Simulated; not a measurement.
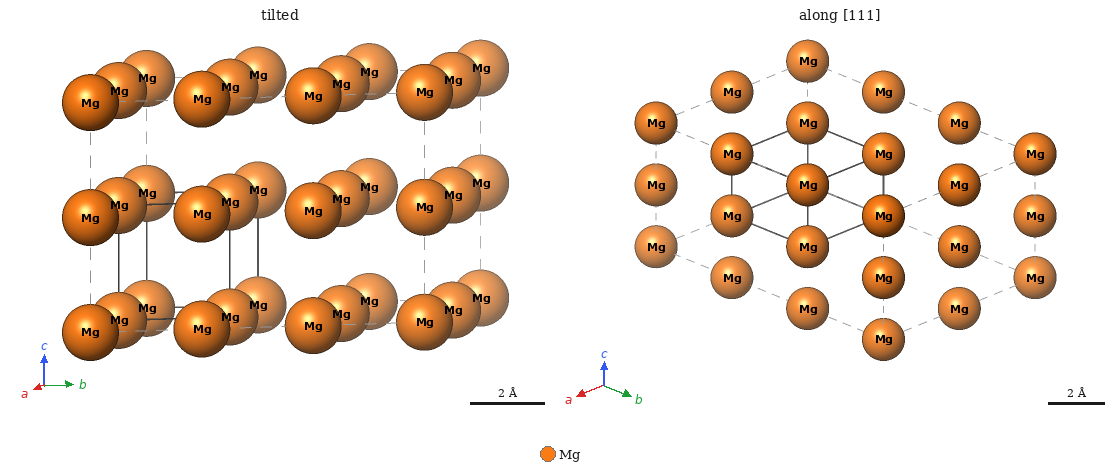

We look at a spheres-only model of the crystal slightly off an axis and along [111]. The solid box is one conventional unit cell, and 2×3×2 cells are shown. Cell: a = 3.142 Å, b = 3.142 Å, c = 3.136 Å, α = 90.00°, β = 90.00°, γ = 120.00°.

The element is magnesium. It is primitive hexagonal, space group P6/mmm (No. 191). The prototype is simple hexagonal. The cell holds one atom. Mg bonds to eight Mg at about 3.1 Å.

The structure comes from a structure listed in the Materials Project. The cell was then strained or its atoms displaced on purpose. The program was used for an electronic-structure calculation on it.

Time and hardware: the LDA single point behind this took 2 s of wall time on one thread (processor not recorded). The program was a development build.
